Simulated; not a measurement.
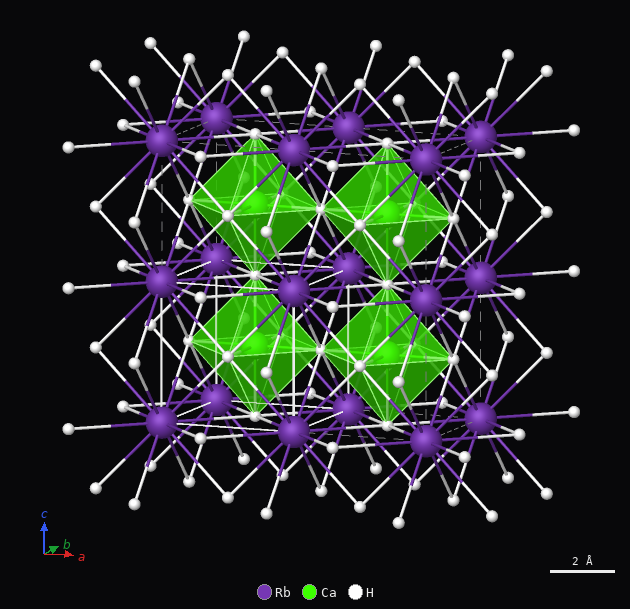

Polyhedral drawing of the structure, looking slightly off an axis. The conventional unit cell (solid box) is repeated to 2×1×2 cells. Some atoms of the next cells are drawn as well.

RbCaH₃, space group Pm-3m (No. 221), a = 4.52 Å, b = 4.52 Å, c = 4.52 Å, α = 90.00°, β = 90.00°, γ = 90.00°.

Theory: G0W0 on PBE, plane waves, PAW. Numerical settings: cutoff 420 eV, a 4×4×4 mesh of k-points, no spin polarisation.

> Is the electronic structure metallic or gapped?

An insulator with a GW gap of 5.75 eV on the k-mesh; by the Kohn–Sham levels that the GW step starts from, with a gap of 3.27 eV, direct.

The starting point was a structure as deposited in the Crystallography Open Database. Earlier steps of the study may have refined or changed the cell and positions. The program was used for an electronic-structure calculation on it.
